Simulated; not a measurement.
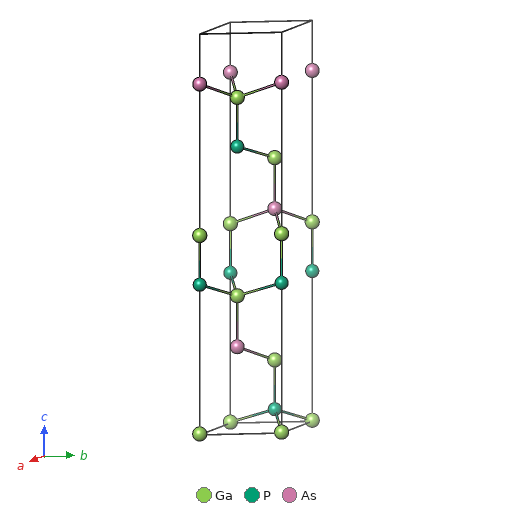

System: Ga₂AsP, space group R3m (No. 160). The picture shows the conventional cell.

Input of the run:
```
crystal:
  lattice:
    - [1.9428603364, 1.1217109381, 6.3496146318]
    - [-1.9428603364, 1.1217109381, 6.3496146318]
    - [0.0, -2.2434218766, 6.3496146317]
  atoms:
    - { symbol: Ga, position: [0.9975633619, 0.9975633619, 0.9975633619] }
    - { symbol: Ga, position: [0.5025237488, 0.5025237488, 0.5025237488] }
    - { symbol: P, position: [0.6251131549, 0.6251131549, 0.6251131549] }
    - { symbol: As, position: [0.1247997244, 0.1247997244, 0.1247997244] }
basis:
  ecutwfc: 420
kpoints:
  mp_grid: { grid: [12, 12, 12] }
hamiltonian:
  xc: lda
scf:
  occupations: { method: fixed }
output:
  eigenvalues: true
phonons:
  method: dfpt
  dielectric: true
  rigid_motions: translations
  eigenvectors: true
```

Command:
```bash
dft run input.yaml --threads 2 --pin off --max-ram 6144MiB --backend cpu --events-out ev --progress --plain --runs-dir out
```

Method: harmonic phonon frequencies at the zone centre with atoms at rest in the given cell, without the long-range term of polar modes, the three translations left out, imaginary frequencies are negative; plane waves with PAW datasets, Γ-centred k mesh. Level: LDA, no spin polarisation.

wave cutoff 420 eV; k mesh 12×12×12; occupations fixed; pressure 0 GPa; phonon method linear response.

Describe the result: the zone-centre optical phonon frequencies (the three acoustic modes are left out).

No frequency is imaginary, so the structure is stable to these displacements (zone-boundary modes weren't tested here). The highest mode lies at 358.6 cm⁻¹ (without the field of polar modes). The optical modes lie at 68.8 (×2), 223.7, 255.8, 276.5 (×2), 347.6 (×2), 358.6 cm⁻¹.

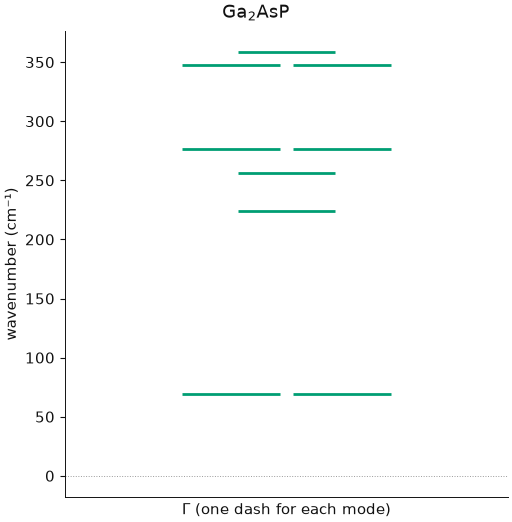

Limits of the calculation: response not fully shown to be converged on the k mesh.

Timing: the LDA phonon run behind this took 12 min of wall time on 2 threads of Intel Xeon 6975P-C (Granite Rapids), with a peak memory of 4.2 GiB. The host was shared, so the time is rough. The program was a development build.
